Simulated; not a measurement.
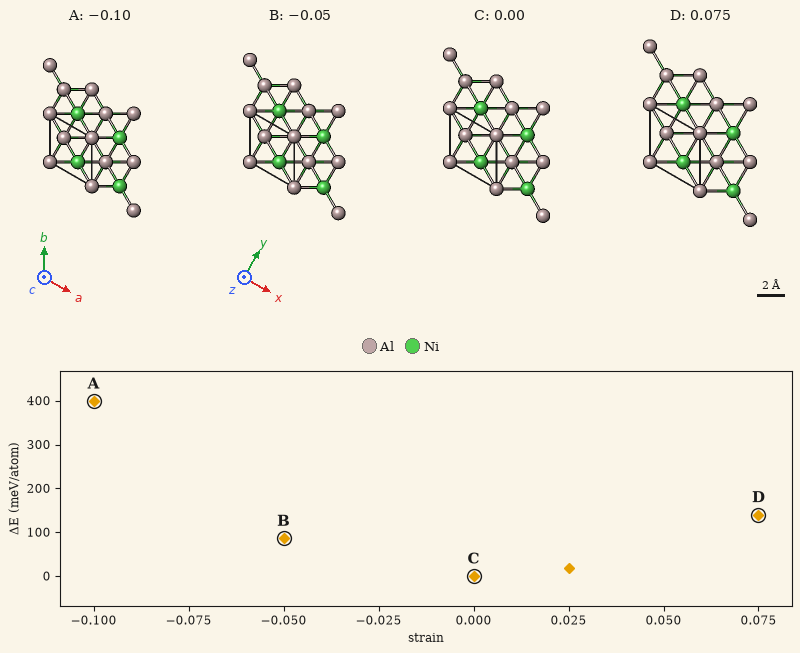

A crystal of Al$_{3}$Ni$_{2}$ (P-3m1): the cell is strained equally along x and y, with the atoms kept at their fractional coordinates. x, y and z are the Cartesian axes of the input. The lettered frames are marked on the plot. Style: ball-and-stick. Shown: the cell of the calculation, repeated 2 × 2 × 1 with one cell outlined, along the c axis.

Theory: DFT r2SCAN, scalar-relativistic, plane waves, PAW. (plane-wave cutoff 500 eV; k-point mesh 12 × 12 × 10; occupations gaussian; smearing width 0.15 eV; no spin polarisation). Energies (free energies at the smearing named) are counted from the relaxed crystal.

> Read off the main features of the energy profile.

Of the computed points the lowest is at the strain 0.00, 0 meV/atom. The end points stand at 399 meV/atom (−0.10) and 140 meV/atom (0.075). The distortion keeps the space group P-3m1. At the strain −0.10 the cell of the drawing goes a 4.007 → 3.606 Å, b 4.007 → 3.606 Å.

Limits of the set-up: an element that often carries a moment was run without spin polarisation.

Cost: 5 of the runs behind this (r2SCAN single point; inputs of 5 atoms) needed 70 s to 2.1 min of wall time each (median 77 s), on one thread of Intel Xeon at 2.5 GHz (Skylake/Cascade Lake). The hosts were shared with other jobs. The program was a development build.
